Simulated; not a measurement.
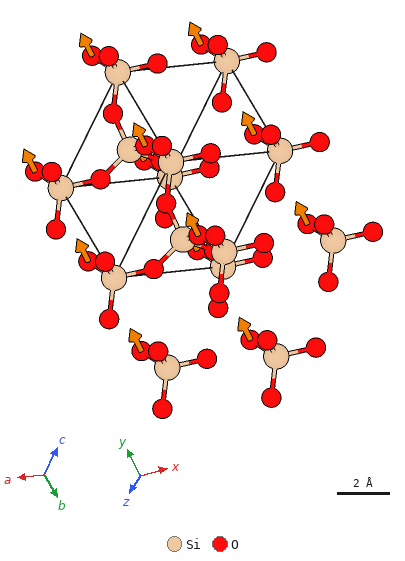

A scan of solid SiO$_{2}$ (I-42d): O3 (one in each cell of 6 atoms) is moved along Cartesian [0 1 0], all else fixed. The picture shows the reference cell. The orange arrows give the direction of positive displacement. A ball-and-stick model of the cell of the calculation, repeated 1 × 2 × 1 with one cell outlined, seen from a free direction.

All numbers below come from DFT LDA, scalar-relativistic, plane waves, PAW. Set-up: plane-wave cutoff 420 eV; k-point mesh 8 × 8 × 8; occupations gaussian; smearing width 0.05 eV; no spin polarisation. Energies (free energies at the smearing named) are counted from the relaxed crystal.

Input
```yaml
crystal:
  lattice:
    - [-2.4624994597, 2.4624994597, 3.6436694316]
    - [2.4624994597, -2.4624994597, 3.6436694316]
    - [2.4624994597, 2.4624994597, -3.6436694316]
  atoms:
    - { symbol: Si, position: [0.0, 0.0, 0.0] }
    - { symbol: Si, position: [0.75, 0.25, 0.5] }
    - { symbol: O, position: [0.9742769968, 0.625, 0.8492769968] }
    - { symbol: O, position: [0.375, 0.2242769968, 0.3492769968] }
    - { symbol: O, position: [0.7757230032, 0.125, 0.1507230032] }
    - { symbol: O, position: [0.875, 0.0257230032, 0.6507230032] }
basis:
  ecutwfc: 420
kpoints:
  mp_grid: { grid: [8, 8, 8] }
hamiltonian:
  xc: lda
scf:
  occupations: { method: gaussian, width: 0.05 }
output:
  forces: true
  stress: true
  eigenvalues: true
```

Run as
```bash
dft run input.yaml --threads 1 --pin off --max-ram 2560MiB --backend cpu --events-out ev --progress --plain --runs-dir out
```

Q: Predict the energy profile (the displacement: −0.450, −0.300, −0.150, 0.000, 0.075, 0.150, 0.225, 0.300, 0.375, 0.450 Å).

A:
| displacement (Å) | E − E(ref) (meV/cell) |
| --- | --- |
| −0.450 | 735 |
| −0.300 | 369 |
| −0.150 | 103 |
| 0.000 | 0 |
| 0.075 | 29 |
| 0.150 | 120 |
| 0.225 | 275 |
| 0.300 | 497 |
| 0.375 | 784 |
| 0.450 | 1132 |

The lowest computed point lies at the displacement 0.00 Å (0 meV/cell). At the ends of the scan the energy is 735 meV/cell (−0.45 Å) and 1132 meV/cell (0.45 Å). A fit over the points gives a curvature at zero of about 9.9 eV/Å². The well is lopsided: at ±0.450 Å the energy is 1.5 times higher on the positive side. The distortion takes the space group from I-42d to C2.

As a plot:

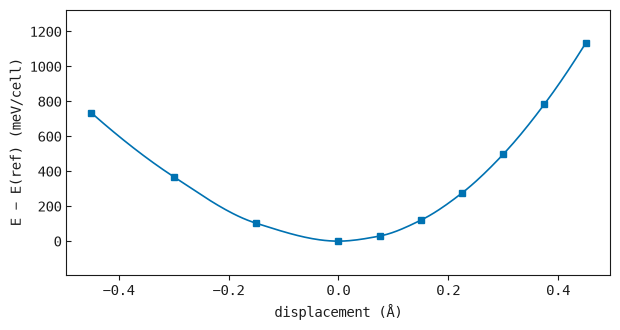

Run times: 9 of the runs behind this (LDA single point; inputs of 6 atoms) took 12 to 15 s of wall time each (median 14 s), on one thread of Intel Xeon 6975P-C (Granite Rapids). The hosts were shared, and the program was a development build.
